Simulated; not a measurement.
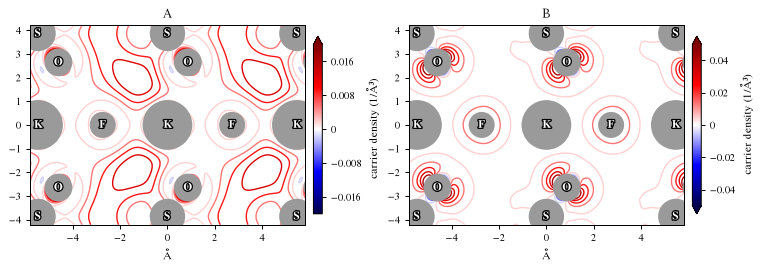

K3SO4F, doped once with holes and once with electrons (1 e in the calculation's cell of 9 atoms, uniform background, atoms fixed). Each panel shows the carrier's density (positive where it sits) on the (11̄0) plane of the conventional cell; grey discs cover the cores. Cores are masked to 1.0 Å (K), 0.7 Å (S), 0.6 Å (O) and 0.6 Å (F). This is very heavy doping.

Space group P-43m. The cell comes from a database of computed structures, not from a measurement.

These are results of DFT PBEsol, scalar-relativistic, plane waves, PAW, not measurements.

Which panel shows the hole and which the electron?

A is the electron: outside the cores it is densest 2.3 Å from an oxygen nucleus and 2.3 Å from a potassium one; it divides as K about 45 %, O about 45 %, F about 10 % and S little. B is the hole: outside the cores it is densest at the edge of the masked core of O; it divides as O about 70 %, K about 15 %, F about 10 % and S little. Shares are sums over atomic cells sized by the Bader volumes, which fill 40 % (K), under 10 % (S), 45 % (O) and 10 % (F) of the cell, so only an excess over these marks a preference; they are shares of the net change, screening included, and the band-edge orbitals themselves can be more concentrated.

Timing: 3 timed runs behind this (inputs of 9 atoms) took 1.7 to 2.6 min of wall time each, on 2 threads of Intel Xeon at 2.5 GHz (Skylake/Cascade Lake). Launch command: `dft run input.yaml --threads 2 --pin off --max-ram 4096MiB --backend cpu --events-out ev --progress --plain --runs-dir out`. The hosts were shared, and the program was a development build.
